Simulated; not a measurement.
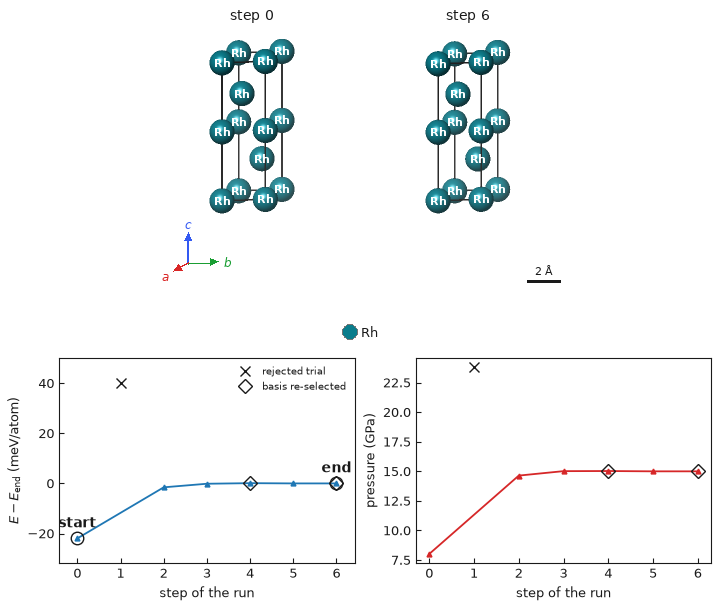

First and last geometry of a relaxation of crystalline Rh (set up in P6_3/mmc), with the history of the run. A spheres-only model of the cell of the calculation, seen slightly off an axis.

Case: relaxed at 15 GPa.

Theory: DFT PBE, scalar-relativistic, plane waves, PAW. Set-up: plane-wave cutoff 420 eV; k-point mesh 18 × 18 × 6; occupations fermi dirac; smearing width 0.15 eV; target pressure 15 GPa; no spin polarisation; cell and atoms relaxed; force threshold 0.001 eV/Å; at most 60 steps.

Q: Read the history and describe the run.

A: It converged. After 3 accepted moves (6 points after the start) the energy has risen by 22.0 meV per atom. With the target pressure of 15 GPa, the enthalpy E + pV changes by −6.9 meV per atom. All forces vanish by symmetry, so only the cell relaxes. The pressure goes from 8.01 to 15.00 GPa. The line search rejected the trial step at point 1 of the run, counted from 0. At 2 points the geometry stayed and the basis and grid were re-selected for the new cell (energy shift of 0.2 meV per atom at most each time). No atom moves by more than 0.005 Å relative to the cell. The drawn cell changes as follows: a = b 2.689 → 2.668 Å (−0.8 %), c 8.763 → 8.699 Å (−0.7 %); the volume changes by −2.2 %. Among the contacts that change: Rh–Rh 2.689 → 2.668 Å. The space group stays P6_3/mmc (No. 194).

Time and hardware: the PBE cell relaxation behind this (4 atoms in its input) took 1.9 min (wall time) on one thread of Intel Xeon Platinum 8259CL (Skylake/Cascade Lake), with a peak memory of 0.54 GiB. Command: `dft run input.yaml --threads 1 --pin off --max-ram 3072MiB --backend cpu --events-out ev --progress --plain --runs-dir out`. The host was shared with other jobs. The program was a development build.
